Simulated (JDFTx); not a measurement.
**Geometry relaxation, with input and output: Zr (part 2 of 2)**

The same run, continued: Zr (Im-3m, 1 atom in the cell); Kohn-Sham DFT of a periodic cell, PBE, SG15-PBE-1.2, no spin polarisation (JDFTx 1.7.0 (patched build)); cutoff 1088.45 eV, 10×10×10 k-mesh, fermi-dirac of 0.05 eV. The structure derives from an entry of the Crystallography Open Database.

Geometry of the input (Å; fractional positions):
```
-1.8100  1.8100  1.8100
1.8100  -1.8100  1.8100
1.8100  1.8100  -1.8100
Zr 0.0000  0.0000  0.0000
```

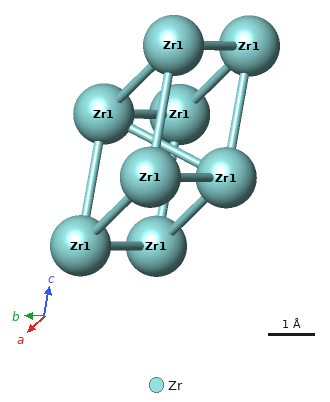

The geometry at step 2 of the log (ball-and-stick view of the cell of the calculation, seen at an oblique angle; atoms are numbered from 1 in the order of the input).

The program's output, continued:
```
-------------------------------------
        F =      -47.4369503469728215

LatticeMinimize: Iter:   1  F: -47.436950346972822  |grad|_K:  5.033e-03  alpha:  3.000e+00  linmin: -1.000e+00

-------- Electronic minimization -----------
Will mix electronic density at each iteration.
	FillingsUpdate:  mu: +0.497970804  nElectrons: 12.000000
	FillingsUpdate:  mu: +0.526075169  nElectrons: 12.000000
SCF: Cycle:  0   F: -47.434113079109899   dF: -5.731e-03   |Residual|: 7.000e-02   |deigs|: 1.003e-03
	FillingsUpdate:  mu: +0.521555069  nElectrons: 12.000000
SCF: Cycle:  1   F: -47.436822704441369   dF: -2.710e-03   |Residual|: 2.696e-02   |deigs|: 1.309e-02
	FillingsUpdate:  mu: +0.519116634  nElectrons: 12.000000
SCF: Cycle:  2   F: -47.437236561039207   dF: -4.139e-04   |Residual|: 2.645e-03   |deigs|: 7.124e-03
	FillingsUpdate:  mu: +0.519597614  nElectrons: 12.000000
SCF: Cycle:  3   F: -47.437241005604044   dF: -4.445e-06   |Residual|: 7.553e-04   |deigs|: 1.043e-03
	FillingsUpdate:  mu: +0.519550791  nElectrons: 12.000000
SCF: Cycle:  4   F: -47.437241283836485   dF: -2.782e-07   |Residual|: 3.003e-04   |deigs|: 1.817e-04
	FillingsUpdate:  mu: +0.519551155  nElectrons: 12.000000
SCF: Cycle:  5   F: -47.437241333788727   dF: -4.995e-08   |Residual|: 1.257e-04   |deigs|: 1.646e-05
	FillingsUpdate:  mu: +0.519565152  nElectrons: 12.000000
SCF: Cycle:  6   F: -47.437241349746813   dF: -1.596e-08   |Residual|: 4.074e-05   |deigs|: 4.256e-05
	FillingsUpdate:  mu: +0.519564034  nElectrons: 12.000000
SCF: Cycle:  7   F: -47.437241353518885   dF: -3.772e-09   |Residual|: 3.259e-05   |deigs|: 4.616e-06
	FillingsUpdate:  mu: +0.519561214  nElectrons: 12.000000
SCF: Cycle:  8   F: -47.437241355184248   dF: -1.665e-09   |Residual|: 1.310e-05   |deigs|: 1.744e-05
	FillingsUpdate:  mu: +0.519560692  nElectrons: 12.000000
SCF: Cycle:  9   F: -47.437241355656568   dF: -4.723e-10   |Residual|: 8.428e-06   |deigs|: 1.046e-05
	FillingsUpdate:  mu: +0.519562428  nElectrons: 12.000000
SCF: Cycle: 10   F: -47.437241355737790   dF: -8.122e-11   |Residual|: 3.559e-05   |deigs|: 6.195e-06
SCF: Converged (|Delta E|<1.000000e-09 for 2 iters).

Setting wave functions to eigenvectors of Hamiltonian
# Lattice vectors:
R =
[     -3.37295      3.37295      3.37295  ]
[      3.37295     -3.37295      3.37295  ]
[      3.37295      3.37295     -3.37295  ]
unit cell volume = 153.493

# Strain tensor in Cartesian coordinates:
[   -0.0138745            0            0  ]
[            0   -0.0138745            0  ]
[            0            0   -0.0138745  ]

# Stress tensor in Cartesian coordinates [Eh/a0^3]:
[  1.57118e-07            0            0  ]
[            0  1.57118e-07            0  ]
[            0            0  1.57118e-07  ]

# Ionic positions in lattice coordinates:
ion Zr   0.000000000000000   0.000000000000000   0.000000000000000 1

# Forces in Cartesian coordinates:
force Zr   0.000000000000000  -0.000000000000000   0.000000000000000 1

# Energy components:
   Eewald =      -38.8421093979622043
       EH =        7.0173685225385771
     Eloc =      -30.0296899763077434
      Enl =        6.3235819806407436
      Exc =       -5.9174638156603274
       KE =       14.0116204090425853
-------------------------------------
     Etot =      -47.4366922777083673
       TS =        0.0005490780294250
-------------------------------------
        F =      -47.4372413557377897

LatticeMinimize: Iter:   2  F: -47.437241355737790  |grad|_K:  7.693e-06  alpha:  1.000e+00  linmin: -1.000e+00

-------- Electronic minimization -----------
Will mix electronic density at each iteration.
	FillingsUpdate:  mu: +0.519562428  nElectrons: 12.000000
	FillingsUpdate:  mu: +0.519600210  nElectrons: 12.000000
SCF: Cycle:  0   F: -47.437241354529817   dF: -1.168e-08   |Residual|: 7.211e-05   |deigs|: 3.180e-06
	FillingsUpdate:  mu: +0.519596015  nElectrons: 12.000000
SCF: Cycle:  1   F: -47.437241357884780   dF: -3.355e-09   |Residual|: 5.106e-05   |deigs|: 1.290e-05
	FillingsUpdate:  mu: +0.519586764  nElectrons: 12.000000
SCF: Cycle:  2   F: -47.437241358210500   dF: -3.257e-10   |Residual|: 4.125e-05   |deigs|: 2.634e-05
	FillingsUpdate:  mu: +0.519591462  nElectrons: 12.000000
SCF: Cycle:  3   F: -47.437241359541844   dF: -1.331e-09   |Residual|: 2.147e-06   |deigs|: 8.777e-05
	FillingsUpdate:  mu: +0.519591634  nElectrons: 12.000000
SCF: Cycle:  4   F: -47.437241359560737   dF: -1.889e-11   |Residual|: 1.016e-06   |deigs|: 2.367e-04
	FillingsUpdate:  mu: +0.519591475  nElectrons: 12.000000
SCF: Cycle:  5   F: -47.437241359562812   dF: -2.075e-12   |Residual|: 8.732e-07   |deigs|: 2.577e-05
SCF: Converged (|Delta E|<1.000000e-09 for 2 iters).

Setting wave functions to eigenvectors of Hamiltonian
LatticeMinimize: 	Wolfe criterion not satisfied: alpha: 1  (E-E0)/|gdotd0|: -3.05517  gdotd/gdotd0: 2.50097 (taking cubic step)

-------- Electronic minimization -----------
Will mix electronic density at each iteration.
	FillingsUpdate:  mu: +0.519591475  nElectrons: 12.000000
	FillingsUpdate:  mu: +0.519603468  nElectrons: 12.000000
SCF: Cycle:  0   F: -47.437241359153298   dF: -3.068e-10   |Residual|: 4.623e-06   |deigs|: 5.560e-07
	FillingsUpdate:  mu: +0.519603040  nElectrons: 12.000000
SCF: Cycle:  1   F: -47.437241359962748   dF: -8.095e-10   |Residual|: 2.649e-05   |deigs|: 2.143e-06
SCF: Converged (|Delta E|<1.000000e-09 for 2 iters).

Setting wave functions to eigenvectors of Hamiltonian
# Lattice vectors:
R =
[     -3.37287      3.37287      3.37287  ]
[      3.37287     -3.37287      3.37287  ]
[      3.37287      3.37287     -3.37287  ]
unit cell volume = 153.483

# Strain tensor in Cartesian coordinates:
[   -0.0138966            0            0  ]
[            0   -0.0138966            0  ]
[            0            0   -0.0138966  ]

# Stress tensor in Cartesian coordinates [Eh/a0^3]:
[ -1.83448e-07            0            0  ]
[            0 -1.83448e-07            0  ]
[            0            0 -1.83448e-07  ]

# Ionic positions in lattice coordinates:
ion Zr   0.000000000000000   0.000000000000000   0.000000000000000 1

# Forces in Cartesian coordinates:
force Zr  -0.000000000000000   0.000000000000000  -0.000000000000000 1

# Energy components:
   Eewald =      -38.8429769668962734
       EH =        7.0169859808454556
     Eloc =      -30.0284255444020083
      Enl =        6.3235546109550604
      Exc =       -5.9174854918777635
       KE =       14.0116550131293334
-------------------------------------
     Etot =      -47.4366923982461941
       TS =        0.0005489617165545
-------------------------------------
        F =      -47.4372413599627478

LatticeMinimize: Iter:   3  F: -47.437241359962748  |grad|_K:  8.982e-06  alpha:  1.291e+00  linmin:  1.000e+00

-------- Electronic minimization -----------
Will mix electronic density at each iteration.
	FillingsUpdate:  mu: +0.519603040  nElectrons: 12.000000
	FillingsUpdate:  mu: +0.519570962  nElectrons: 12.000000
SCF: Cycle:  0   F: -47.437241353879543   dF: -6.962e-09   |Residual|: 4.952e-05   |deigs|: 9.301e-07
	FillingsUpdate:  mu: +0.519574453  nElectrons: 12.000000
SCF: Cycle:  1   F: -47.437241356301257   dF: -2.422e-09   |Residual|: 4.932e-05   |deigs|: 9.780e-06
	FillingsUpdate:  mu: +0.519575780  nElectrons: 12.000000
[... 2 further cycles ...]
SCF: Cycle:  4   F: -47.437241358332059   dF: -6.361e-11   |Residual|: 1.747e-06   |deigs|: 1.662e-06
	FillingsUpdate:  mu: +0.519579688  nElectrons: 12.000000
SCF: Cycle:  5   F: -47.437241358332685   dF: -6.253e-13   |Residual|: 1.546e-06   |deigs|: 1.324e-07
SCF: Converged (|Delta E|<1.000000e-09 for 2 iters).

Setting wave functions to eigenvectors of Hamiltonian
LatticeMinimize: 	Wolfe criterion not satisfied: alpha: 1  (E-E0)/|gdotd0|: 1.674  gdotd/gdotd0: -2.59217 (taking cubic step)

-------- Electronic minimization -----------
Will mix electronic density at each iteration.
	FillingsUpdate:  mu: +0.519579688  nElectrons: 12.000000
	FillingsUpdate:  mu: +0.519603972  nElectrons: 12.000000
SCF: Cycle:  0   F: -47.437241355107652   dF: -1.246e-09   |Residual|: 9.333e-06   |deigs|: 9.813e-08
	FillingsUpdate:  mu: +0.519603105  nElectrons: 12.000000
SCF: Cycle:  1   F: -47.437241358373683   dF: -3.266e-09   |Residual|: 5.349e-05   |deigs|: 2.155e-06
	FillingsUpdate:  mu: +0.519603783  nElectrons: 12.000000
[... 3 further cycles ...]
SCF: Cycle:  5   F: -47.437241360098092   dF: -4.373e-10   |Residual|: 1.085e-05   |deigs|: 5.099e-06
	FillingsUpdate:  mu: +0.519597860  nElectrons: 12.000000
SCF: Cycle:  6   F: -47.437241360175619   dF: -7.753e-11   |Residual|: 1.744e-06   |deigs|: 2.950e-06
SCF: Converged (|Delta E|<1.000000e-09 for 2 iters).

Setting wave functions to eigenvectors of Hamiltonian
# Lattice vectors:
R =
[     -3.37288      3.37288      3.37288  ]
[      3.37288     -3.37288      3.37288  ]
[      3.37288      3.37288     -3.37288  ]
unit cell volume = 153.483

# Strain tensor in Cartesian coordinates:
[   -0.0138952            0            0  ]
[            0   -0.0138952            0  ]
[            0            0   -0.0138952  ]

# Stress tensor in Cartesian coordinates [Eh/a0^3]:
[   3.8291e-07            0            0  ]
[            0   3.8291e-07            0  ]
[            0            0   3.8291e-07  ]

# Ionic positions in lattice coordinates:
ion Zr   0.000000000000000   0.000000000000000   0.000000000000000 1

# Forces in Cartesian coordinates:
force Zr   0.000000000000000  -0.000000000000000  -0.000000000000000 1

# Energy components:
   Eewald =      -38.8429224883002604
       EH =        7.0170905954922471
     Eloc =      -30.0286934347391643
      Enl =        6.3235926650380714
      Exc =       -5.9174996588800068
       KE =       14.0117399119038399
-------------------------------------
     Etot =      -47.4366924094852749
       TS =        0.0005489506903446
-------------------------------------
        F =      -47.4372413601756193

LatticeMinimize: Iter:   4  F: -47.437241360175619  |grad|_K:  1.875e-05  alpha:  1.217e-01  linmin:  1.000e+00
LatticeMinimize: Converged (|Delta F|<1.000000e-06 for 2 iters).

Dumping 'run.eigStats' ...
	eMin: -1.262497 at state 0 ( [ +0.000000 +0.000000 +0.000000 ] spin 0 )
	HOMO: +0.518020 at state 10 ( [ +0.000000 +0.200000 +0.200000 ] spin 0 )
	mu  : +0.519598
	LUMO: +0.520432 at state 7 ( [ +0.000000 +0.100000 +0.200000 ] spin 0 )
	eMax: +1.034788 at state 14 ( [ +0.100000 +0.100000 +0.100000 ] spin 0 )
	HOMO-LUMO gap: +0.002412
	Optical gap  : +0.014515 at state 28 ( [ +0.100000 +0.500000 -0.400000 ] spin 0 )
Done!
```

Trajectory as extended XYZ (Å, eV, eV/Å), 5 frames, from step=0 to step=4:
```
1
Lattice="-1.8100 1.8100 1.8100 1.8100 -1.8100 1.8100 1.8100 1.8100 -1.8100" Properties=species:S:1:pos:R:3:forces:R:3 step=0 energy=-1290.82263
Zr    0.0000    0.0000    0.0000    0.0000   0.0000   0.0000
1
Lattice="-1.8067 1.8067 1.8067 1.8067 -1.8067 1.8067 1.8067 1.8067 -1.8067" Properties=species:S:1:pos:R:3:forces:R:3 step=1 energy=-1290.82518
Zr    0.0000    0.0000    0.0000    0.0000   0.0000   0.0000
1
Lattice="-1.7849 1.7849 1.7849 1.7849 -1.7849 1.7849 1.7849 1.7849 -1.7849" Properties=species:S:1:pos:R:3:forces:R:3 step=2 energy=-1290.83310
Zr    0.0000    0.0000    0.0000    0.0000   0.0000   0.0000
1
Lattice="-1.7848 1.7848 1.7848 1.7848 -1.7848 1.7848 1.7848 1.7848 -1.7848" Properties=species:S:1:pos:R:3:forces:R:3 step=3 energy=-1290.83310
Zr    0.0000    0.0000    0.0000    0.0000   0.0000   0.0000
1
Lattice="-1.7849 1.7849 1.7849 1.7849 -1.7849 1.7849 1.7849 1.7849 -1.7849" Properties=species:S:1:pos:R:3:forces:R:3 step=4 energy=-1290.83310
Zr    0.0000    0.0000    0.0000    0.0000   0.0000   0.0000
```

Hardware: one thread of Arm Neoverse V1. Command: `jdftx -c 1 -i Zr.in -o Zr.out`.
